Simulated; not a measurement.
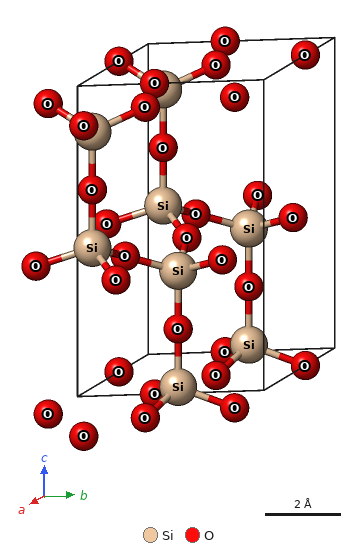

This is solid SiO2 (set up in P6_322). The picture is a ball-and-stick view of the cell of the calculation, repeated 2 × 1 × 1 with one cell outlined, seen slightly off an axis.

Theory: DFT r2SCAN, scalar-relativistic, plane waves, PAW. Set-up: plane-wave cutoff 500 eV; k-point mesh 6 × 6 × 4; occupations gaussian; smearing width 0.02 eV; no spin polarisation.

The variant: The crystal is put under a hydrostatic pressure of 15 GPa. Cell and atoms are relaxed at that pressure.

The input:
```yaml
crystal:
  lattice:
    - [4.5650311534, 0.0, 0.0]
    - [-2.2825155767, 3.9534329479, 0.0]
    - [0.0, 0.0, 8.2717980282]
  atoms:
    - { symbol: Si, position: [0.6666666667, 0.3333333333, 0.9361636298] }
    - { symbol: Si, position: [0.6666666667, 0.3333333333, 0.5638363702] }
    - { symbol: Si, position: [0.3333333333, 0.6666666667, 0.0638363702] }
    - { symbol: Si, position: [0.3333333333, 0.6666666667, 0.4361636298] }
    - { symbol: O, position: [0.0, 0.3582100312, 0.0] }
    - { symbol: O, position: [0.3582100312, 0.3582100312, 0.5] }
    - { symbol: O, position: [0.6417899688, 0.0, 0.5] }
    - { symbol: O, position: [0.6417899688, 0.6417899688, 0.0] }
    - { symbol: O, position: [0.0, 0.6417899688, 0.5] }
    - { symbol: O, position: [0.6666666667, 0.3333333333, 0.75] }
    - { symbol: O, position: [0.3333333333, 0.6666666667, 0.25] }
    - { symbol: O, position: [0.3582100312, 0.0, 0.0] }
basis:
  ecutwfc: 500
kpoints:
  mp_grid: { grid: [6, 6, 4] }
hamiltonian:
  xc: r2scan
scf:
  occupations: { method: gaussian, width: 0.02 }
output:
  forces: true
  stress: true
  eigenvalues: true
relax:
  adjacent_minimum: "off"
  f_tol: 0.008
  max_steps: 50
  cell: { stress_tol: 0.08, p_target: 15.0 }
```

Run as
```bash
dft run input.yaml --threads 2 --pin off --max-ram 5120MiB --backend cpu --events-out ev --progress --plain --runs-dir out
```

**What does the calculation give for the changed structure?**

Cell: a = b 5.036 → 4.556 Å (−9.5 %), c 8.565 → 8.414 Å (−1.8 %). Volume −19.6 %. The largest moves relative to the cell, 0.33 Å, are those of O5, O6, O7, O8, O9 and O12. O7 goes along +a. By element the largest moves are O 0.33 Å, Si 0.01 Å. Some distances before and after: O–Si 1.609 → 1.567 to 1.594 Å. The space group stays P6_322 (No. 182). It costs 106 meV per atom. Pressure: 0.0 GPa before, 15.0 GPa after. The gap on the k-mesh: 6.18 eV before, 6.40 eV after.

The changed structure in the same view:

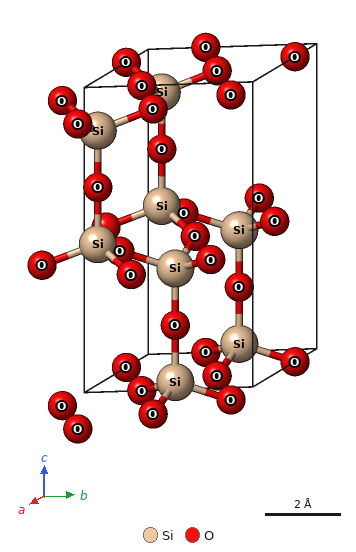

Time and hardware: of two of the runs behind this (inputs of 12 atoms), the shorter took 1.7 min of wall time and the longer 1.8 min, on 2 threads of Arm Neoverse V1 or Arm Neoverse V2. Of these: r2SCAN cell relaxation, 1.7 min. The hosts were shared, and the program was a development build.
